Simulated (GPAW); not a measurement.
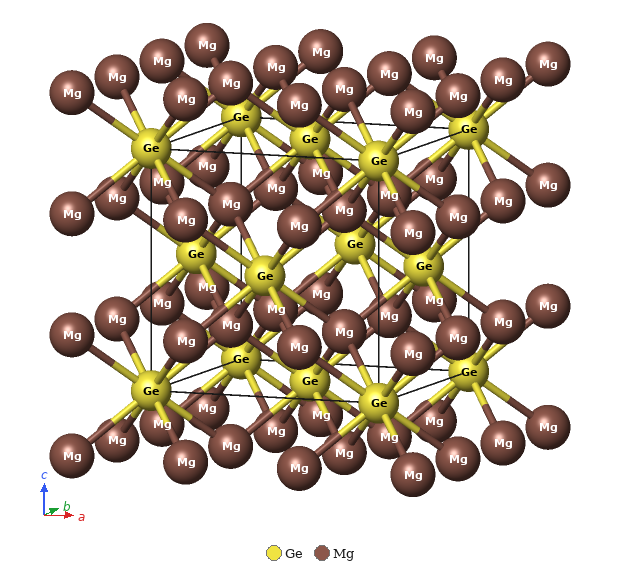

Mg2Ge (space group Fm-3m, No. 225). Coordinates: an entry of the Crystallography Open Database, as set up for an electronic-structure calculation.

Bonds are taken as Ge–Mg below 3.1 Å; no other contact counts. The graph is simplified in the usual way: terminal and isolated atoms are pruned, two-connected atoms become edges.

Q: What kind of net remains, and which atoms are its nodes?

A: A binodal (4,8)-connected, three-periodic net: Mg is a 4-connected node; Ge is an 8-connected node, in the ratio 2:1.

Q: Does the net have a name?

A: It is the flu net, known from fluorite.

Q: Is the net interpenetrated?

A: It is a single net, without interpenetration.

Q: Give the first eight terms of the coordination sequence (nodes one, two, three … edges away).

A: Mg: 4, 22, 24, 82, 64, 182, 124, 322; Ge: 8, 12, 48, 42, 128, 92, 248, 162.

Q: Give the point symbol of each node (shortest cycle at each angle).

A: Mg: 4⁶; Ge: 4¹²·6¹²·8⁴.

The simplified net, drawn on the atoms' positions. Nodes are coloured by element. Short stubs are edges that leave the cut-out.

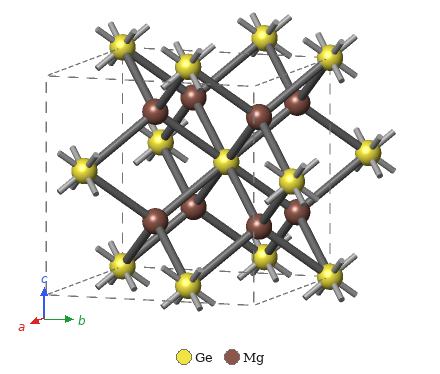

Time and hardware: the PBE single point behind this (3 atoms in its input) took 25 s of wall time on one thread of Arm Neoverse V2. The host was shared, so the time is rough.
